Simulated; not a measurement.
# Single-point calculation, with input and output: Al5Cu6

System: Al5Cu6 (slab, 11 atoms in the cell).
Method: DFT PBEsol, scalar-relativistic, plane waves, PAW, no spin polarisation.

The structure derives from an entry of the Crystallography Open Database. It belongs to a series of runs on one base structure; here: (0 0 1) slab cut from the bulk. Figures and captions count atoms from 1; the log counts them from 0 in places.

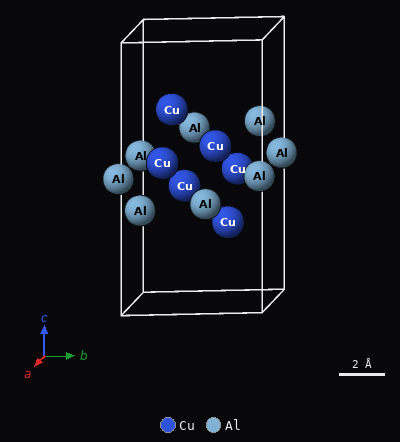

**Figure 1.** The structure (spheres-only view of the cell of the calculation, with the vacuum cut short, seen slightly off an axis). An atom can appear more than once, as a periodic image.

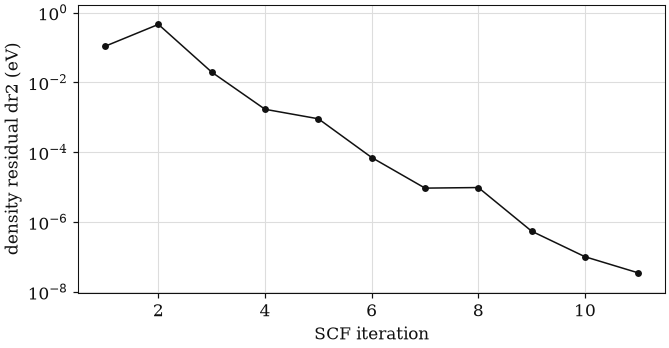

**Figure 2.** Convergence of the self-consistent field: density residual dr2 against the SCF iteration. The residual comes down, with one marked jump up, by a factor of about 4, at step 2.

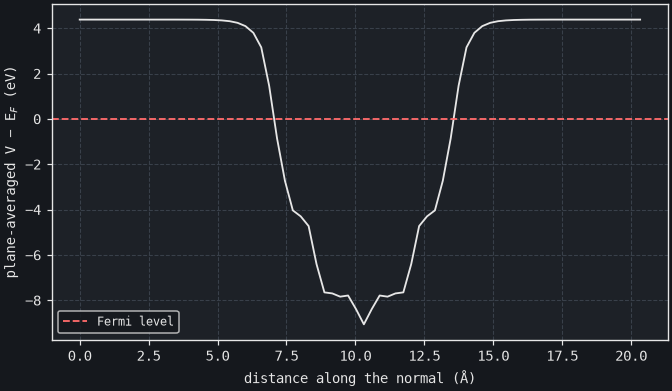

**Figure 3.** Plane average of the electrostatic potential energy of an electron across the cell, from the Fermi level. The vacuum level lies 4.38 eV above the Fermi level.

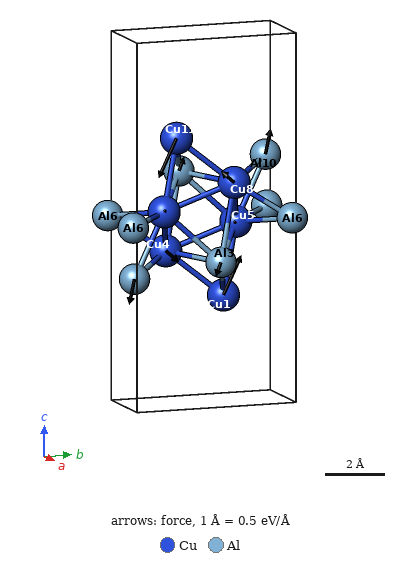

**Figure 4.** Forces on the atoms as black arrows (ball-and-stick view of the cell of the calculation, with the vacuum cut short, seen slightly off an axis; atoms are numbered from 1 in the order of the input). The largest act on Cu1, Cu11 (0.74 eV/Å); Al2, Al10 (0.45 eV/Å); Cu4, Cu8 (0.31 eV/Å); Al3, Al9 (0.26 eV/Å). The geometry is not a stationary point of this energy.

The input and output of the run follow.

**Input**
```yaml
crystal:
  lattice:
    - [4.0586795659, 0.0, 0.0]
    - [-2.029339783, 5.97202858, 0.0]
    - [0.0, 0.0, 20.6127126087]
  atoms:
    - { symbol: Cu, position: [0.326162605, 0.65232521, 0.36385313] }
    - { symbol: Al, position: [0.5300581674, 0.0601163347, 0.4044660887] }
    - { symbol: Al, position: [0.7817616333, 0.5635232665, 0.4288482035] }
    - { symbol: Cu, position: [0.1583936833, 0.3167873666, 0.4392852766] }
    - { symbol: Cu, position: [0.3622543061, 0.7245086123, 0.4854125881] }
    - { symbol: Al, position: [0.9892439075, 0.978487815, 0.5] }
    - { symbol: Cu, position: [0.6162335089, 0.2324670178, 0.5145874119] }
    - { symbol: Cu, position: [0.8200941318, 0.6401882635, 0.5607147234] }
    - { symbol: Al, position: [0.1967261818, 0.3934523635, 0.5711517965] }
    - { symbol: Al, position: [0.4484296477, 0.8968592953, 0.5955339113] }
    - { symbol: Cu, position: [0.65232521, 0.30465042, 0.63614687] }
basis:
  ecutwfc: 420
kpoints:
  mp_grid: { grid: [9, 6, 1] }
hamiltonian:
  xc: pbesol
scf:
  occupations: { method: gaussian, width: 0.1 }
output:
  forces: true
  stress: true
  eigenvalues: true
efield:
  axis: 3
  dipole_correction: true
  ramp_width: 0.04
```

Launched with:
```bash
dft run input.yaml --threads 1 --pin off --max-ram 2560MiB --backend cpu --events-out ev --progress --plain --runs-dir out
```

**What the program printed**
```
Warning: crystal.symmetry: narrowed to the stabiliser of the k-point mesh — unitary ops 2 → 1; excluded 1 operation that carries a point of the 9×6×1 mesh (shift [0, 0, 0]) off the mesh (the run samples exactly the mesh kpoints.mp_grid names, as under crystal.symmetry.detect: false, and its converged state has the mesh's symmetry, not the crystal's; ε∞, the Born charges and the force constants of a linear response (`dielectric:` by the response, `phonons.method: dfpt`) are averaged over those of the crystal's operations that the state keeps within a tolerance, where `mesh_tensors`, `unaveraged_element` or `gamma_mean_max_change_ev_ang2` stands beside them; a row that `dielectric.field_direction` solves alone is averaged likewise, with nothing beside; a Γ-centred mesh of equal divisions is mapped onto itself by every operation and keeps the whole group, as does a half-shifted one under kpoints.further_shifts: images)
Engine: dft, x86_64-unknown-linux-gnu
Pseudopotentials: kind: paw
Pseudopotential: Cu, paw, valence charge 19, recommended cutoff 420 eV (normal), Cu.paw
Pseudopotential: Al, paw, valence charge 3, recommended cutoff 420 eV (normal), Al.paw
Functional definition: PBEsol
  exchange = pbesol_x
  correlation = pbesol_c
Crystal: 11 atoms, lattice volume = 499.622 Å³
Basis set: ecut = 420 eV, 9773 PW (Γ), exchange–correlation on 60×90×288 points (8 copies of the dense FFT grid, shifted against one another)
Bands: 78, of which v1, the nominal top of the filled ones, is band 65 counted from 1 (64 counted from 0)
Symmetry: 1 space group operations
k-points: 28 of 54 (time reversal used)
Non-local potential: Cu, projectors of the file, l = 0: 3, l = 1: 2, l = 2: 3, l = 3: 1
Non-local potential: Al, projectors of the file, l = 0: 2, l = 1: 2, l = 2: 1
PAW form: soft (Blöchl's): semilocal exchange-correlation on the pseudo side does not see the compensation charge
PAW frozen core: Cu, regenerated for the run's functional, and the local potential with it (the file was generated under x = pbe(κ = 0.804, μ = 0.2195149727645171), c = pbe(β = 0.06672455060314922))
PAW frozen core: Al, regenerated for the run's functional, and the local potential with it (the file was generated under x = pbe(κ = 0.804, μ = 0.2195149727645171), c = pbe(β = 0.06672455060314922))
PAW one-centre angular grid: Cu, 590 points (default); XC on 64 Gauss nodes
PAW one-centre angular grid: Al, 110 points (default); XC on 64 Gauss nodes
Initial density: superposition of atomic densities (neutral atoms: chi_scale 0, normalization atom), corrected by the library's trained network
Initial wavefunctions: pseudopotential atomic-orbital guess
Functional: x = pbesol(κ = 0.804, μ = 0.12345679012345678), c = pbesol(β = 0.046)
SCF iter   1: F=—  HF=-42151.904594 eV  |F-HF|=—  |Δ(HF+E_count)|=         —  Δρ=5.42e-3  dr2=1.08e-1  ethr=1.77e-3  p=0.000 e·Å  D=2.44e-12 V/Å  ΔV_dip=-0.00 eV  dr2_dipole=7.66e-9  V_vac-E_F(+/−)=4.33/4.33 eV  ⟨swp⟩=10.1  Hψ=10206  notcnv=0  defer=27
efield: sawtooth ramp at fractional position 0.9800 (placed from the atoms, in the widest stretch of the axis that holds none; the zero of the levels goes with the place), width 0.0400; the density the first Hamiltonian is built on has a dipole p = 0.000 e·Å; the dipole correction subtracts the counter field D = 2.44e-12 V/Å, which shifts the + side's vacuum level by -0.00 eV against the − side's; the planar-averaged density in the ramp window peaks in size at 1.2e-5 e/Å³
preconditioner: auto → LDOS  [metal: Δε(μ)=0.014 eV  Ē_g=6.597 eV  σ=0.100 eV  W_gap=0.08  n_scr=82 (ndim 8)  ℏωp=15.0 eV  f_vac=0.613  D(μ)=6.22/eV (n_scr^D=22)  β→1.0]
SCF iter   2: F=—  HF=-42152.009960 eV  |F-HF|=—  |Δ(HF+E_count)|=   1.05e-1  Δρ=1.27e-2  dr2=4.57e-1  ethr=8.40e-5  p=-0.000 e·Å  D=-2.19e-6 V/Å  ΔV_dip=0.00 eV  dr2_dipole=8.40e-8  V_vac-E_F(+/−)=4.38/4.38 eV  ⟨swp⟩=2.8  Hψ=4961  notcnv=0  defer=201
SCF iter   3: F=—  HF=-42151.906370 eV  |F-HF|=—  |Δ(HF+E_count)|=   1.04e-1  Δρ=2.52e-3  dr2=1.96e-2  ethr=8.40e-5  p=-0.000 e·Å  D=-1.31e-6 V/Å  ΔV_dip=0.00 eV  dr2_dipole=1.39e-8  V_vac-E_F(+/−)=4.34/4.34 eV  ⟨swp⟩=2.1  Hψ=3968  notcnv=0  defer=201
SCF iter   4: F=—  HF=-42151.902756 eV  |F-HF|=—  |Δ(HF+E_count)|=   3.61e-3  Δρ=6.70e-4  dr2=1.69e-3  ethr=1.52e-5  p=-0.000 e·Å  D=-2.96e-6 V/Å  ΔV_dip=0.00 eV  dr2_dipole=8.14e-10  V_vac-E_F(+/−)=4.36/4.36 eV  ⟨swp⟩=2.1  Hψ=3566  notcnv=0  defer=198
SCF iter   5: F=—  HF=-42151.902592 eV  |F-HF|=—  |Δ(HF+E_count)|=   1.65e-4  Δρ=5.12e-4  dr2=9.03e-4  ethr=1.31e-6  p=0.000 e·Å  D=1.69e-6 V/Å  ΔV_dip=-0.00 eV  dr2_dipole=4.62e-9  V_vac-E_F(+/−)=4.37/4.37 eV  ⟨swp⟩=2.8  Hψ=4636  notcnv=0  defer=198
SCF iter   6: F=—  HF=-42151.902465 eV  |F-HF|=—  |Δ(HF+E_count)|=   1.27e-4  Δρ=1.04e-4  dr2=7.02e-5  ethr=7.00e-7  p=-0.000 e·Å  D=-1.52e-7 V/Å  ΔV_dip=0.00 eV  dr2_dipole=2.66e-11  V_vac-E_F(+/−)=4.37/4.37 eV  ⟨swp⟩=2.1  Hψ=2708  notcnv=0  defer=198
SCF iter   7: F=—  HF=-42151.902624 eV  |F-HF|=—  |Δ(HF+E_count)|=   1.59e-4  Δρ=4.83e-5  dr2=9.33e-6  ethr=5.44e-8  p=-0.000 e·Å  D=-3.45e-7 V/Å  ΔV_dip=0.00 eV  dr2_dipole=4.77e-19  V_vac-E_F(+/−)=4.38/4.38 eV  ⟨swp⟩=2.0  Hψ=3351  notcnv=0  defer=198
SCF iter   8: F=—  HF=-42151.902627 eV  |F-HF|=—  |Δ(HF+E_count)|=   3.49e-6  Δρ=5.55e-5  dr2=9.69e-6  ethr=7.23e-9  p=-0.000 e·Å  D=-6.07e-8 V/Å  ΔV_dip=0.00 eV  dr2_dipole=4.63e-12  V_vac-E_F(+/−)=4.38/4.38 eV  ⟨swp⟩=2.3  Hψ=3821  notcnv=0  defer=198
SCF iter   9: F=—  HF=-42151.902626 eV  |F-HF|=—  |Δ(HF+E_count)|=   1.51e-6  Δρ=1.01e-5  dr2=5.44e-7  ethr=7.23e-9  p=-0.000 e·Å  D=-1.56e-7 V/Å  ΔV_dip=0.00 eV  dr2_dipole=3.10e-12  V_vac-E_F(+/−)=4.38/4.38 eV  ⟨swp⟩=2.0  Hψ=2985  notcnv=0  defer=198
SCF iter  10: F=—  HF=-42151.902626 eV  |F-HF|=—  |Δ(HF+E_count)|=   8.07e-8  Δρ=3.97e-6  dr2=1.01e-7  ethr=4.22e-10  p=-0.000 e·Å  D=-1.62e-7 V/Å  ΔV_dip=0.00 eV  dr2_dipole=8.36e-15  V_vac-E_F(+/−)=4.38/4.38 eV  ⟨swp⟩=2.0  Hψ=3012  notcnv=0  defer=198
SCF iter  11: F=-42151.902626 eV  HF=-42151.902626 eV  |F-HF|=1.67e-8  |Δ(HF+E_count)|=   9.74e-8  Δρ=3.35e-6  dr2=3.48e-8  ethr=7.75e-11  p=0.000 e·Å  D=1.02e-7 V/Å  ΔV_dip=-0.00 eV  dr2_dipole=4.27e-12  V_vac-E_F(+/−)=4.38/4.38 eV  ⟨swp⟩=18.7  Hψ=10635  notcnv=0
SCF 1 converged in 11 iterations: F = -42151.902626 eV  dr2 = 3.48e-8
  greatest PAW one-centre occupation: 1.000 electrons in one spin orbital (limit 2), on the Cu atom at site 10 (counted from 0), in its partial waves of l = 0
SCF converged after 11 iterations
Free energy (F): -42151.902626 eV
Harris-Foulkes:  -42151.902626 eV  (|F-HF|=1.67e-8)
Internal energy: -42151.871553 eV  (E = F + TS)
E sigma→0 (E₀):  -42151.887089 eV
Entropy (-TS):   -0.031074 eV (-2.825 meV/atom)
Fermi energy:    0.683494 eV
Dipole field:    D = 0.000002 V/Å  (p = 0.000005 e·Å, saw-weighted, corrected)
Work function:   Φ+ = 4.3818 eV   Φ− = 4.3818 eV
Levels:          The Fermi level and band energies are counted from a zero that moves with the ramp; work functions are not
--- Per-component energies (eV) ---
  E_band       = -4096.478422
  E_kinetic    = 1912.318426
  E_local      = -139087.450606  (includes V_loc(G=0)·N_el)
  E_nonlocal   = 2402.130658
  E_hartree    = 67113.244355
  E_xc         = -725.838291
  E_vxc        = -831.010562  (∫ρ·V_xc dr)
  E_paw        = -12033.570339  (= ΣΔE_a)
  E_vpaw       = -2718.966550  (= ΣTr[D̂ρ^β])
  E_aug_tail   = 0.001510  (compensation charges beyond the density's cutoff)
  E_efield     = 0.000000  (sawtooth field / dipole correction)
  E_vefield    = 0.000000  (∫n·V_field dr)
  E_ewald      = 38265.959828
  E_core_change = 1.332908  (= ΣΔE_core)
  E_smearing   = -0.031074  (= −TS)
  E_closure    = 0.000000  (closes the sum)
  Σ components = -42151.902626   (vs F -42151.902626, Δ=0.00e0)
--- Forces (eV/Å), atoms counted from 1 ---
  atom   1  Cu    -0.00697696     0.31242300     0.67382050
  atom   2  Al    -0.01428269    -0.08940176    -0.43844026
  atom   3  Al     0.00724529    -0.09202835    -0.24085274
  atom   4  Cu     0.00899210     0.22991764    -0.20028031
  atom   5  Cu    -0.00377587    -0.04300171    -0.03898824
  atom   6  Al     0.00000007    -0.00002695     0.00000929
  atom   7  Cu     0.00377631     0.04301049     0.03899374
  atom   8  Cu    -0.00899229    -0.22990510     0.20024225
  atom   9  Al    -0.00724640     0.09206640     0.24087332
  atom  10  Al     0.01428198     0.08936888     0.43843222
  atom  11  Cu     0.00697716    -0.31242229    -0.67384184
  max |Σ_I F_I| component: 3.21e-5 eV/Å
--- Stress (GPa, compression-positive) ---
       -1.024742       0.083601       0.017293
        0.083601      -1.444945      -0.539112
        0.017293      -0.539112      -0.264058
  P = ⅓ Tr σ = -0.9112 GPa (-9.112 kbar)
--- Band table (eV; the first three rows and the last of 28) ---
  k-point 0: bands = ["-112.5807", "-112.5805", "-112.3826", "-112.3824", "-111.5480", "-111.5479", "-70.1294", "-70.1292", "-70.1071", "-70.1045", "-70.0614", "-70.0606", "-69.9579", "-69.9575", "-69.9322", "-69.9319", "-69.8025", "-69.8023", "-69.1231", "-69.1231", "-69.0785", "-69.0785", "-69.0572", "-69.0572", "-9.5943", "-7.0743", "-5.9288", "-5.6542", "-4.5674", "-4.5421", "-4.2270", "-4.0635", "-4.0055", "-3.8131", "-3.7786", "-3.6757", "-3.4672", "-3.3854", "-3.3168", "-3.2210", "-3.0308", "-2.9290", "-2.7783", "-2.7306", "-2.6741", "-2.6489", "-2.6253", "-2.6054", "-2.5317", "-2.4946", "-2.2268", "-2.1526", "-2.0259", "-1.9625", "-1.9403", "-1.9366", "-1.8982", "-1.8595", "-1.5847", "-1.1013", "-0.7867", "0.1173", "0.5629", "0.6661", "1.1411", "1.3530", "2.3415", "2.4666", "3.0225", "3.1445", "3.3336", "3.4033", "4.4846", "4.6883", "4.9229", "5.0209", "5.1541", "5.9932"]
  k-point 1: bands = ["-112.5807", "-112.5805", "-112.3826", "-112.3824", "-111.5480", "-111.5479", "-70.1295", "-70.1291", "-70.1070", "-70.1047", "-70.0613", "-70.0607", "-69.9579", "-69.9575", "-69.9322", "-69.9319", "-69.8025", "-69.8023", "-69.1231", "-69.1231", "-69.0785", "-69.0785", "-69.0572", "-69.0572", "-9.4778", "-6.9770", "-6.8346", "-5.0441", "-4.7600", "-4.4279", "-4.2223", "-4.0780", "-4.0038", "-3.8072", "-3.7333", "-3.6326", "-3.4466", "-3.4450", "-3.2934", "-3.1305", "-3.0092", "-2.9223", "-2.7829", "-2.7413", "-2.6921", "-2.6427", "-2.6279", "-2.6159", "-2.5518", "-2.4311", "-2.2531", "-2.0836", "-2.0175", "-2.0072", "-1.9819", "-1.9367", "-1.8986", "-1.8553", "-1.4338", "-1.3092", "-0.0823", "-0.0355", "0.0568", "0.2526", "1.4907", "2.1530", "2.2629", "2.5859", "2.6626", "3.2111", "3.4661", "3.9582", "4.3412", "4.6705", "4.8795", "5.1437", "5.3793", "5.6396"]
  k-point 2: bands = ["-112.5807", "-112.5805", "-112.3826", "-112.3824", "-111.5480", "-111.5479", "-70.1296", "-70.1291", "-70.1066", "-70.1050", "-70.0612", "-70.0607", "-69.9579", "-69.9574", "-69.9322", "-69.9319", "-69.8025", "-69.8023", "-69.1231", "-69.1231", "-69.0785", "-69.0785", "-69.0572", "-69.0572", "-9.1314", "-7.7763", "-6.6982", "-5.5514", "-4.5348", "-4.2291", "-4.1643", "-4.1418", "-3.9087", "-3.7828", "-3.6864", "-3.6025", "-3.5320", "-3.4102", "-3.1535", "-3.0587", "-2.9531", "-2.9133", "-2.7811", "-2.7383", "-2.7170", "-2.6786", "-2.6449", "-2.5874", "-2.4827", "-2.3604", "-2.3008", "-2.1323", "-2.0386", "-2.0026", "-1.9397", "-1.9369", "-1.8993", "-1.8468", "-1.4723", "-0.8122", "-0.5846", "-0.5373", "0.4138", "1.2134", "1.6139", "2.1418", "2.2389", "2.6169", "2.9089", "3.4190", "3.7798", "4.0800", "4.5134", "4.7155", "4.8519", "5.1129", "5.2451", "5.2601"]
  k-point 27: bands = ["-112.5807", "-112.5805", "-112.3826", "-112.3825", "-111.5480", "-111.5479", "-70.1292", "-70.1290", "-70.1069", "-70.1049", "-70.0619", "-70.0613", "-69.9577", "-69.9575", "-69.9320", "-69.9318", "-69.8023", "-69.8022", "-69.1232", "-69.1232", "-69.0785", "-69.0785", "-69.0572", "-69.0572", "-7.8268", "-6.2630", "-5.9069", "-5.5261", "-5.2159", "-4.8768", "-4.3992", "-4.0788", "-3.8631", "-3.8000", "-3.6762", "-3.5774", "-3.5358", "-3.4635", "-3.1474", "-3.0974", "-3.0455", "-3.0231", "-2.8369", "-2.8065", "-2.6396", "-2.6274", "-2.5548", "-2.5464", "-2.4837", "-2.3393", "-2.2315", "-2.1414", "-2.1299", "-2.0460", "-1.9927", "-1.9635", "-1.9348", "-1.8858", "-1.8641", "-1.8315", "-1.2959", "-1.0681", "-0.6048", "-0.1629", "0.4002", "0.4735", "0.7654", "1.4420", "2.6720", "3.1136", "3.4038", "3.9970", "4.2844", "4.4327", "4.9501", "5.2228", "5.6948", "6.1330"]
```

**Summary**

```csv
quantity,value
outcome,converged
electrons treated,129
free energy,−42151.9026 eV
"work function, top face",4.38 eV
"work function, bottom face",4.38 eV
Fermi energy,0.683 eV
gap on the k-point mesh,none (metallic)
work function (upper face),4.38 eV
largest force (length of the vector),0.743 eV/Å
hardware,"1 thread of Intel Xeon @ 2.50GHz (Skylake/Cascade Lake), 189 GiB of memory available, shared host"
wall time,3.7 min
peak memory,1.1 GiB
```

**Remarks**

The program warns: the k-point mesh lowers the symmetry that the run can use.
